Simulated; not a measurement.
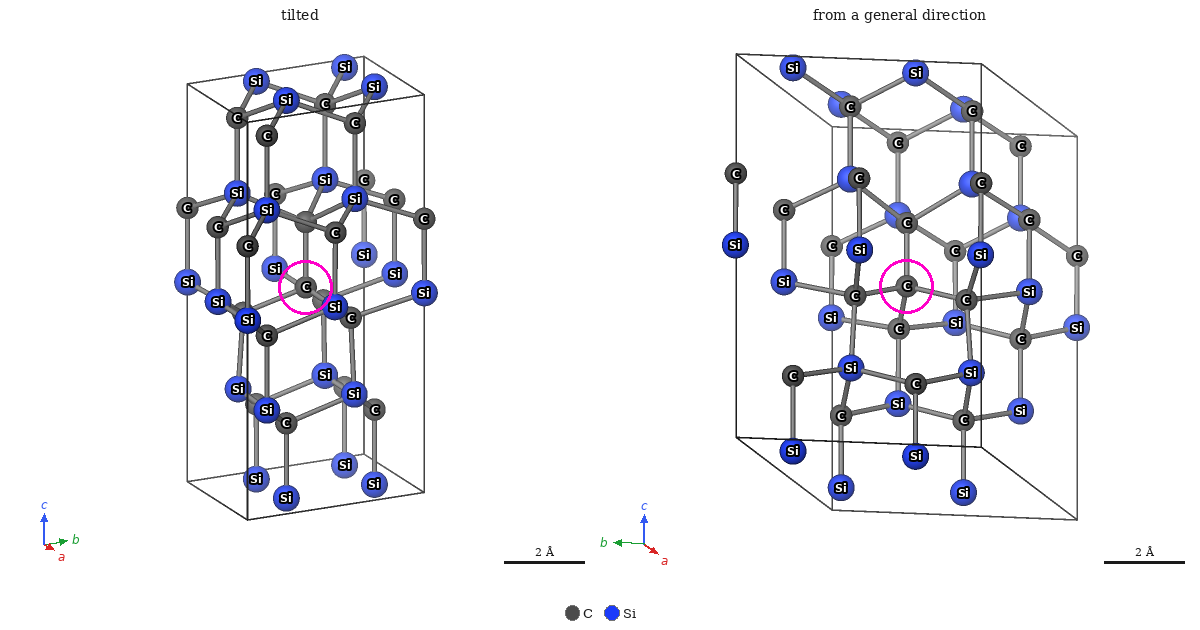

Drawn in the ball-and-stick manner and seen slightly off an axis and from a general direction. The parallelepiped is the supercell. The host is SiC, in a cell of 32 sites, and the cell carries a charge of +1. A ring marks the defect's site.

Question: What kind of defect was put in?

Answer: Carbon on a silicon site (an antisite). It is bonded to four C in a tetrahedral arrangement at about 1.7 Å.

Level of theory and settings: unnamed code, DFT PBE, scalar-relativistic, plane waves, PAW, a 420 eV plane-wave basis, Brillouin-zone sampling on a 2×2×2 mesh, Gaussian smearing of 0.01 eV, collinear spins.

Question: Is there a net moment in the defective cell?

Answer: Yes, a net moment of 0.2 μB per cell in this solution, though bands are partly filled on the k-mesh, so it needn't be a moment of the defect.

The atoms were relaxed in the host's cell with DFT PBE, scalar-relativistic, plane waves, PAW.

Cost: the PBE relaxation behind this (32 atoms in its input) needed 15 s (wall time) on 4 threads of AMD EPYC 9R45 (Zen 5), with a peak memory of 1.1 GiB. The machine was shared, and the program was a development build.
